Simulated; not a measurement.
## TiO: a failed or faulty run and its cure

System: TiO (P6₃/mmc, 4 atoms in the cell).
Method of run 1: DFT, r2SCAN, plane waves, PAW.

The structure derives from a Materials Project entry. Text and figures count atoms from 1; the logs count them from 0 in places.

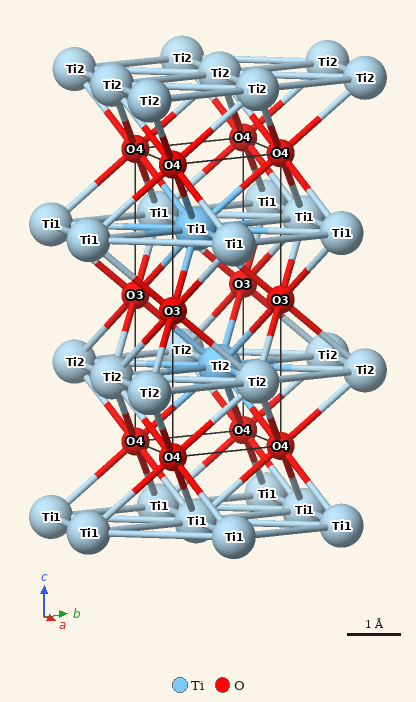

Figure 1. The structure (ball-and-stick view of the cell of the calculation, seen slightly off an axis; neighbours outside the cell are drawn fainter; atoms are numbered from 1 in the order of the input). An atom can appear more than once, as a periodic image. Near neighbours in the periodic cell (some may lie outside the picture): Ti has 6 O at 2.16 Å and 6 Ti at 2.85 Å; O has 6 Ti at 2.16 Å.

The input, run 1:
```yaml
crystal:
  lattice:
    - [2.8516080131, 0.0, 0.0]
    - [-1.4258040066, 2.469564981, 0.0]
    - [0.0, 0.0, 5.567503]
  atoms:
    - { symbol: Ti, position: [0.6666666667, 0.3333333333, 0.75] }
    - { symbol: Ti, position: [0.3333333333, 0.6666666667, 0.25] }
    - { symbol: O, position: [0.0, 0.0, 0.5] }
    - { symbol: O, position: [0.0, 0.0, 0.0] }
hamiltonian:
  xc: r2scan
  pseudopotentials: { kind: paw }
kpoints:
  mp_grid: { grid: [6, 6, 3] }
scf:
  occupations: { method: fermi_dirac, width: 0.05 }
  max_iter: 60
output:
  forces: true
  stress: true
  eigenvalues: true
ENCUT: 0.3
```

Command:
```bash
dft run input.yaml --threads 2 --pin off --max-ram 5632MiB --backend cpu --events-out ev --progress --plain --runs-dir out
```

Hardware: 2 threads of Arm Neoverse V1, 24 GiB of memory available, shared host.

Output (run 1):
```
Error: YAML parse error: error: line 23 column 1: unknown field `ENCUT`, expected one of crystal, accuracy, basis, kpoints, hamiltonian, magnetization, projection, total_charge, correlation, batch, efield, external_charges, scf, relax, neb, saddle, md, ramp, phonons, dielectric, real_time, elastic, magnetic_configurations, gw, evaluate, workflow, output, checkpoint, execution
  --> <input>:23:1
   |
21 |   stress: true
22 |   eigenvalues: true
23 | ENCUT: 0.3
   | ^ unknown field `ENCUT`, expected one of crystal, accuracy, basis, kpoints, hamiltonian, magnetization, projection, total_charge, correlation, batch, efield, external_charges, scf, relax, neb, saddle, md, ramp, phonons, dielectric, real_time, elastic, magnetic_configurations, gw, evaluate, workflow, output, checkpoint, execution
```

### What should be changed in this input?

The input was spoiled on purpose: a keyword of another program (`ENCUT`). The program refused the input: “YAML parse error: error: line 23 column 1: unknown field `ENCUT`, expected one of crystal, accuracy, basis, kpoints, hamiltonian, magnetization, projection, total_charge, correlation, batch, efield, external_charges, scf, relax, neb, saddle, md, ramp, phonons, dielectric, real_time, elastic, magnetic_configurations, …”

A run of the same system that converges differs from this input as follows (lines with − go, lines with + come):
```diff
-  max_iter: 60
-ENCUT: 0.3
```

Output, shortened to warnings, some set-up lines, iterations and results (run 2):
```
Basis set: ecut = 500 eV, 1005 PW (Γ), exchange–correlation on 96×96×180 points (64 copies of the dense FFT grid, shifted against one another)
Symmetry: 24 space group operations
k-points: 14 of 108
Initial density: superposition of atomic densities (neutral atoms: chi_scale 0, normalization atom), corrected by the library's trained network
[...]
SCF iter   1: F=—  HF=-6151.233913 eV  |F-HF|=—  |Δ(HF+E_count)|=         —  Δρ=2.38e-2  dr2=1.64e-1  dr2_τ=1.97e-1  ethr=1.77e-3  ⟨swp⟩=4.6  Hψ=1308  notcnv=0
SCF iter   2: F=—  HF=-6151.496829 eV  |F-HF|=—  |Δ(HF+E_count)|=   2.63e-1  Δρ=1.63e-2  dr2=6.88e-2  dr2_τ=1.30e-2  ethr=4.57e-4  ⟨swp⟩=2.9  Hψ=722  notcnv=0
SCF iter   3: F=—  HF=-6151.485335 eV  |F-HF|=—  |Δ(HF+E_count)|=   1.15e-2  Δρ=7.26e-3  dr2=8.79e-3  dr2_τ=9.18e-4  ethr=1.91e-4  ⟨swp⟩=2.2  Hψ=530  notcnv=0
SCF iter   4: F=—  HF=-6151.489416 eV  |F-HF|=—  |Δ(HF+E_count)|=   4.08e-3  Δρ=2.75e-3  dr2=1.55e-3  dr2_τ=3.49e-4  ethr=2.44e-5  ⟨swp⟩=2.0  Hψ=562  notcnv=0
SCF iter   5: F=—  HF=-6151.489336 eV  |F-HF|=—  |Δ(HF+E_count)|=   8.06e-5  Δρ=7.64e-4  dr2=1.87e-4  dr2_τ=1.20e-5  ethr=4.30e-6  ⟨swp⟩=2.1  Hψ=428  notcnv=0
SCF iter   6: F=—  HF=-6151.489295 eV  |F-HF|=—  |Δ(HF+E_count)|=   4.10e-5  Δρ=9.05e-5  dr2=1.96e-6  dr2_τ=2.06e-7  ethr=5.20e-7  ⟨swp⟩=2.0  Hψ=444  notcnv=0
SCF iter   7: F=—  HF=-6151.489292 eV  |F-HF|=—  |Δ(HF+E_count)|=   2.49e-6  Δρ=1.08e-5  dr2=2.42e-8  dr2_τ=2.97e-9  ethr=2.78e-10  ⟨swp⟩=3.4  Hψ=1339  notcnv=0
SCF iter   8: F=-6151.489292 eV  HF=-6151.489292 eV  |F-HF|=9.91e-10  |Δ(HF+E_count)|=   4.06e-8  Δρ=1.37e-6  dr2=4.66e-10  dr2_τ=2.68e-11  ethr=6.74e-11  ⟨swp⟩=2.0  Hψ=1152  …
SCF 1 converged in 8 iterations: F = -6151.489292 eV  dr2 = 4.66e-10
SCF converged after 8 iterations
Free energy (F): -6151.489292 eV
Harris-Foulkes:  -6151.489292 eV  (|F-HF|=9.91e-10)
Internal energy: -6151.483591 eV  (E = F + TS)
E sigma→0 (E₀):  -6151.486442 eV
Entropy (-TS):   -0.005701 eV (-1.425 meV/atom)
Fermi energy:    16.920921 eV
--- Per-component energies (eV) ---
  E_band       = -237.383363
  E_kinetic    = 905.623562
  E_local      = -1813.672974  (includes V_loc(G=0)·N_el)
  E_nonlocal   = 110.629163
  E_hartree    = 722.577681
  E_xc         = -336.093220
  E_vxc        = -481.085292  (∫ρ·V_xc dr)
  E_paw        = -2434.562835  (= ΣΔE_a)
  E_vpaw       = -435.509874  (= ΣTr[D̂ρ^β])
  E_aug_tail   = 0.002231  (compensation charges beyond the density's cutoff)
  E_vtau       = 31.475109  (kinetic-family band-sum trace: ∫τ·v_τ [+ j·A + Jᵃ·Aᵃ] dr)
  E_ewald      = -3305.416402
  E_core_change = -0.570796  (= ΣΔE_core)
  E_smearing   = -0.005701  (= −TS)
  E_closure    = -0.000000  (closes the sum)
  Σ components = -6151.489292   (vs F -6151.489292, Δ=0.00e0)
--- Forces (eV/Å), atoms counted from 1 ---
  atom   1  Ti     0.00000000     0.00000000     0.00000000
  atom   2  Ti    -0.00000000    -0.00000000     0.00000000
  atom   3  O      0.00000000    -0.00000000     0.00000000
  atom   4  O      0.00000000    -0.00000000     0.00000000
  max |Σ_I F_I| component: 1.85e-17 eV/Å
--- Stress (GPa, compression-positive) ---
       -5.733121      -0.000000       0.000000
       -0.000000      -5.733121       0.000000
        0.000000       0.000000      -4.518129
  P = ⅓ Tr σ = -5.3281 GPa (-53.281 kbar)
```

The two runs side by side:

```csv
quantity,run 1,run 2
outcome,refused,converged
free energy per atom (eV),–,−1537.8723
gap on the mesh (eV),–,0.00
pressure (GPa),–,−5.33
volume per atom (Å³),–,9.80
largest force (eV/Å),–,0.000
SCF iterations,–,8
irreducible k-points,–,14
plane waves at Γ,–,1005
```

Notes on run 2: The cell is under a tension of 5.3 GPa at this level, so it is not at its volume of zero pressure.
